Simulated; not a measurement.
**HfN: one change and its effect**

System: HfN (2 atoms in the cell).
Method of run 1: DFT, LDA, plane waves, PAW, no spin polarisation.

The structure derives from a Materials Project entry. Text and figures count atoms from 1; the logs count them from 0 in places.

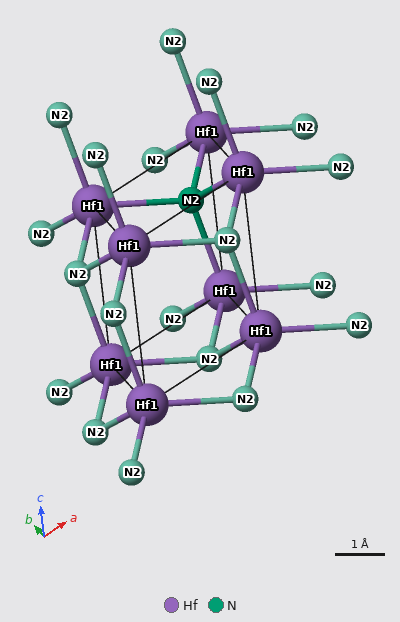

The input geometry (ball-and-stick view of the cell of the calculation, seen slightly off an axis; neighbours outside the cell are drawn fainter; atoms are numbered from 1 in the order of the input). An atom can appear more than once, as a periodic image.

## Input, run 1
```yaml
crystal:
  lattice:
    - [0.0, 2.4146129775, 2.4146129775]
    - [2.4146129775, 0.0, 2.4146129775]
    - [2.4146129775, 2.4146129775, 0.0]
  atoms:
    - { symbol: Hf, position: [0.0032418347, -0.0010343923, -0.0019871626] }
    - { symbol: "N", position: [0.7467581653, 0.7510343923, 0.7519871626] }
basis:
  ecutwfc: 420
kpoints:
  mp_grid: { grid: [12, 12, 12] }
hamiltonian:
  xc: lda
scf:
  occupations: { method: gaussian, width: 0.15 }
  n_extra_bands: 32
output:
  forces: true
  eigenvalues: true
  stress: true
```

Launched with:
```bash
dft run input.yaml --threads 2 --pin off --max-ram 5120MiB --backend cpu --events-out ev --progress --plain --runs-dir out
```

Hardware: 2 threads of Arm Neoverse V2, 24 GiB of memory available, shared host.

## Output, shortened to warnings, some set-up lines, iterations and results (run 1)
```
Basis set: ecut = 420 eV, 537 PW (Γ)
Symmetry: 1 space group operations
k-points: 868 of 1728 (time reversal used)
Initial density: superposition of atomic densities (neutral atoms: chi_scale 0, normalization atom), corrected by the library's trained network
[...]
SCF iter   1: F=—  HF=-15853.900762 eV  |F-HF|=—  |Δ(HF+E_count)|=         —  Δρ=1.50e-2  dr2=6.93e-2  ethr=1.77e-3  ⟨swp⟩=5.2  Hψ=179948  notcnv=0  defer=15839
SCF iter   2: F=—  HF=-15853.890413 eV  |F-HF|=—  |Δ(HF+E_count)|=   1.03e-2  Δρ=8.63e-3  dr2=2.48e-2  ethr=2.24e-4  ⟨swp⟩=1.0  Hψ=48609  notcnv=0  defer=15955
SCF iter   3: F=—  HF=-15853.885182 eV  |F-HF|=—  |Δ(HF+E_count)|=   5.23e-3  Δρ=1.50e-3  dr2=8.76e-4  ethr=7.99e-5  ⟨swp⟩=2.0  Hψ=22841  notcnv=0  defer=15955
SCF iter   4: F=—  HF=-15853.884733 eV  |F-HF|=—  |Δ(HF+E_count)|=   4.49e-4  Δρ=1.00e-3  dr2=2.54e-4  ethr=2.83e-6  ⟨swp⟩=2.0  Hψ=32180  notcnv=0  defer=15955
SCF iter   5: F=—  HF=-15853.884618 eV  |F-HF|=—  |Δ(HF+E_count)|=   1.15e-4  Δρ=2.51e-4  dr2=2.20e-5  ethr=8.18e-7  ⟨swp⟩=2.1  Hψ=28161  notcnv=0  defer=15955
SCF iter   6: F=—  HF=-15853.884616 eV  |F-HF|=—  |Δ(HF+E_count)|=   2.54e-6  Δρ=7.25e-5  dr2=2.10e-6  ethr=7.09e-8  ⟨swp⟩=2.1  Hψ=24971  notcnv=0  defer=15955
SCF iter   7: F=-15853.884615 eV  HF=-15853.884615 eV  |F-HF|=5.04e-8  |Δ(HF+E_count)|=   2.25e-7  Δρ=1.66e-5  dr2=9.58e-8  ethr=3.23e-10  ⟨swp⟩=10.8  Hψ=259377  notcnv=0
SCF 1 converged in 7 iterations: F = -15853.884615 eV  dr2 = 9.58e-8
SCF converged after 7 iterations
Free energy (F): -15853.884615 eV
Harris-Foulkes:  -15853.884615 eV  (|F-HF|=5.04e-8)
Internal energy: -15853.873523 eV  (E = F + TS)
E sigma→0 (E₀):  -15853.879069 eV
Entropy (-TS):   -0.011093 eV (-5.546 meV/atom)
Fermi energy:    18.472475 eV
--- Per-component energies (eV) ---
  E_band       = 26.920611
  E_kinetic    = 556.646670
  E_local      = -5532.670315  (includes V_loc(G=0)·N_el)
  E_nonlocal   = -1184.506958
  E_hartree    = 2569.106592
  E_xc         = -357.692583
  E_vxc        = -343.477110  (∫ρ·V_xc dr)
  E_paw        = -6804.802840  (= ΣΔE_a)
  E_vpaw       = 1392.719133  (= ΣTr[D̂ρ^β])
  E_aug_tail   = 0.000088  (compensation charges beyond the density's cutoff)
  E_ewald      = -5102.491463
  E_core_change = 2.537287  (= ΣΔE_core)
  E_smearing   = -0.011093  (= −TS)
  E_closure    = 0.000000  (closes the sum)
  Σ components = -15853.884615   (vs F -15853.884615, Δ=0.00e0)
--- Forces (eV/Å), atoms counted from 1 ---
  atom   1  Hf     0.17521492    -0.07793119    -0.12965945
  atom   2  N     -0.17521468     0.07793221     0.12965877
  max |Σ_I F_I| component: 1.02e-6 eV/Å
--- Stress (GPa, compression-positive) ---
        0.149933      -0.718034      -0.428333
       -0.718034       0.164578       0.971360
       -0.428333       0.971360       0.158026
  P = ⅓ Tr σ = 0.1575 GPa (1.575 kbar)
```

The input of run 2 differs as follows (lines with − go, lines with + come):
```diff
-  n_extra_bands: 32
```

How does run 2 compare with run 1?

Both reach the same energy, so the change doesn't alter the result. The SCF takes 8 iterations against 7. On the same kind of shared host run 2 took about 0.5 times as long.

## Output, shortened to warnings, some set-up lines, iterations and results (run 2)
```
Basis set: ecut = 420 eV, 537 PW (Γ)
Symmetry: 1 space group operations
k-points: 868 of 1728 (time reversal used)
Initial density: superposition of atomic densities (neutral atoms: chi_scale 0, normalization atom), corrected by the library's trained network
[...]
SCF iter   1: F=—  HF=-15853.900598 eV  |F-HF|=—  |Δ(HF+E_count)|=         —  Δρ=1.48e-2  dr2=6.76e-2  ethr=1.77e-3  ⟨swp⟩=4.3  Hψ=67346  notcnv=0
SCF iter   2: F=—  HF=-15853.885365 eV  |F-HF|=—  |Δ(HF+E_count)|=   1.52e-2  Δρ=4.16e-3  dr2=3.62e-3  ethr=2.18e-4  ⟨swp⟩=1.1  Hψ=24377  notcnv=0  defer=44
SCF iter   3: F=—  HF=-15853.884829 eV  |F-HF|=—  |Δ(HF+E_count)|=   5.36e-4  Δρ=2.15e-3  dr2=1.01e-3  ethr=1.17e-5  ⟨swp⟩=2.0  Hψ=25136  notcnv=0  defer=44
SCF iter   4: F=—  HF=-15853.884665 eV  |F-HF|=—  |Δ(HF+E_count)|=   1.64e-4  Δρ=1.12e-3  dr2=2.97e-4  ethr=3.25e-6  ⟨swp⟩=2.4  Hψ=30014  notcnv=0  defer=44
SCF iter   5: F=—  HF=-15853.884620 eV  |F-HF|=—  |Δ(HF+E_count)|=   4.55e-5  Δρ=3.57e-4  dr2=3.61e-5  ethr=9.59e-7  ⟨swp⟩=2.5  Hψ=28789  notcnv=0  defer=44
SCF iter   6: F=—  HF=-15853.884617 eV  |F-HF|=—  |Δ(HF+E_count)|=   2.62e-6  Δρ=9.59e-5  dr2=1.88e-6  ethr=1.16e-7  ⟨swp⟩=2.0  Hψ=24093  notcnv=0  defer=44
SCF iter   7: F=—  HF=-15853.884616 eV  |F-HF|=—  |Δ(HF+E_count)|=   1.61e-6  Δρ=2.51e-5  dr2=1.54e-7  ethr=6.06e-9  ⟨swp⟩=2.3  Hψ=31651  notcnv=0  defer=44
SCF iter   8: F=-15853.884615 eV  HF=-15853.884615 eV  |F-HF|=2.39e-9  |Δ(HF+E_count)|=   1.64e-7  Δρ=5.74e-6  dr2=8.21e-9  ethr=3.23e-10  ⟨swp⟩=6.0  Hψ=69796  notcnv=0
SCF 1 converged in 8 iterations: F = -15853.884615 eV  dr2 = 8.21e-9
SCF converged after 8 iterations
Free energy (F): -15853.884615 eV
Harris-Foulkes:  -15853.884615 eV  (|F-HF|=2.39e-9)
Internal energy: -15853.873523 eV  (E = F + TS)
E sigma→0 (E₀):  -15853.879069 eV
Entropy (-TS):   -0.011093 eV (-5.546 meV/atom)
Fermi energy:    18.472531 eV
--- Per-component energies (eV) ---
  E_band       = 26.917532
  E_kinetic    = 556.645718
  E_local      = -5532.672641  (includes V_loc(G=0)·N_el)
  E_nonlocal   = -1184.515983
  E_hartree    = 2569.109271
  E_xc         = -357.692394
  E_vxc        = -343.476859  (∫ρ·V_xc dr)
  E_paw        = -6804.793406  (= ΣΔE_a)
  E_vpaw       = 1392.721440  (= ΣTr[D̂ρ^β])
  E_aug_tail   = 0.000088  (compensation charges beyond the density's cutoff)
  E_ewald      = -5102.491463
  E_core_change = 2.537287  (= ΣΔE_core)
  E_smearing   = -0.011093  (= −TS)
  E_closure    = 0.000000  (closes the sum)
  Σ components = -15853.884615   (vs F -15853.884615, Δ=0.00e0)
--- Forces (eV/Å), atoms counted from 1 ---
  atom   1  Hf     0.17521628    -0.07793283    -0.12966015
  atom   2  N     -0.17521566     0.07793253     0.12965952
  max |Σ_I F_I| component: 6.23e-7 eV/Å
--- Stress (GPa, compression-positive) ---
        0.150475      -0.718058      -0.428345
       -0.718058       0.165123       0.971392
       -0.428345       0.971392       0.158569
  P = ⅓ Tr σ = 0.1581 GPa (1.581 kbar)
```

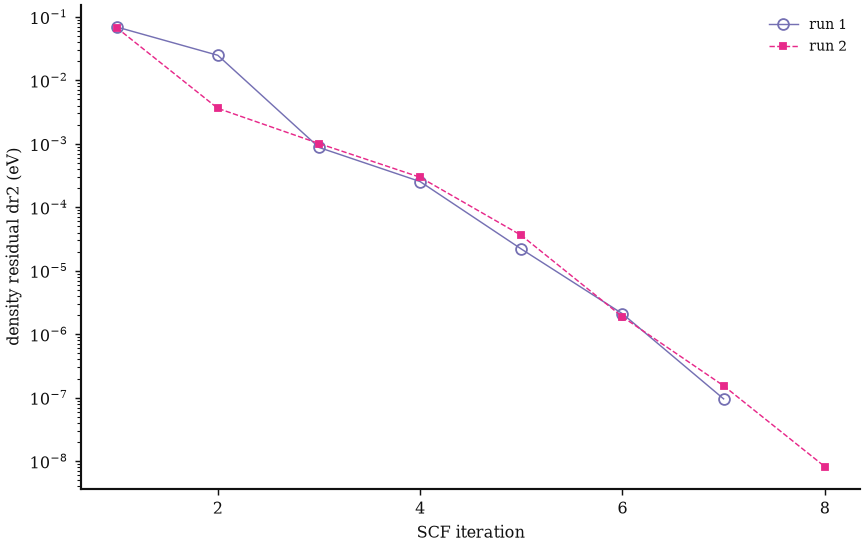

Convergence of the two runs: density residual dr2 against the SCF iteration. Run 1 takes 7 iterations in all, and run 2 takes 8.

## The two runs side by side

| quantity | run 1 | run 2 |
| --- | --- | --- |
| outcome | converged | converged |
| free energy per atom (eV) | −7926.9423 | −7926.9423 |
| energy per atom, smearing taken to zero (eV) | −7926.9395 | −7926.9395 |
| gap on the mesh (eV) | 0.00 | 0.00 |
| pressure (GPa) | 0.16 | 0.16 |
| largest force (eV/Å) | 0.231 | 0.231 |
| SCF iterations | 7 | 8 |
| irreducible k-points | 868 | 868 |
| plane waves at Γ | 537 | 537 |
| wall time (shared host) | 39 s | 19 s |

For both runs: Spin–orbit coupling is left out, which matters for Hf. The cell holds an odd number of electrons but the run has no spin polarisation.
